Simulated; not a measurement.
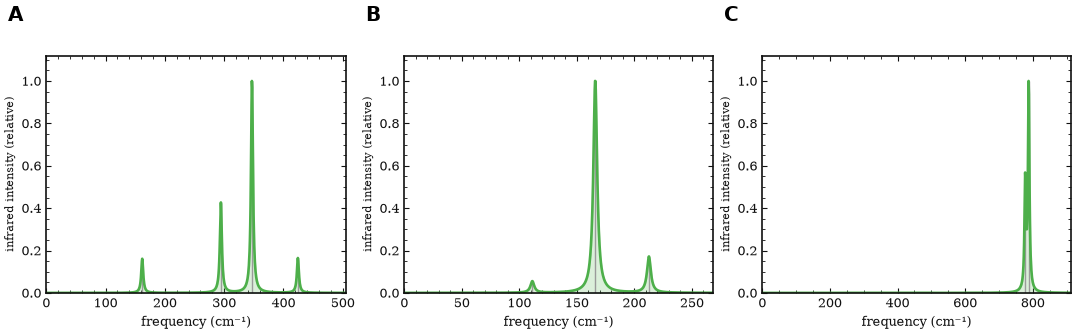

Each panel shows the infrared spectrum of the zone-centre phonons for one of these solids: MgZnO₂, R-3m (No. 166), 9.5 Å³/atom; RbLaS₂, R-3m (No. 166), 29.8 Å³/atom; SiC, P6_3mc (No. 186), 10.3 Å³/atom.

Method: perturbation theory at the zone centre of a relaxed insulator, optical modes (intensities summed over a level), dielectric tensors and Born charges, a negative frequency is imaginary, spin-unpolarised plane waves. Level: PBEsol.

### Which panel belongs to which solid?

A is MgZnO₂ (strongest line at 346.9, highest clear line at 424.3 cm⁻¹); B is RbLaS₂ (strongest line at 166.0, highest clear line at 212.6 cm⁻¹); C is SiC (strongest line at 787.8, highest clear line at 787.8 cm⁻¹).

Timing: 3 timed runs behind this (PBEsol phonon) took 38 s to 3.8 min of wall time each, on 2 to 4 threads of various AMD EPYC and Arm Neoverse processors. The hosts were shared, so the times are rough. The program was a development build.
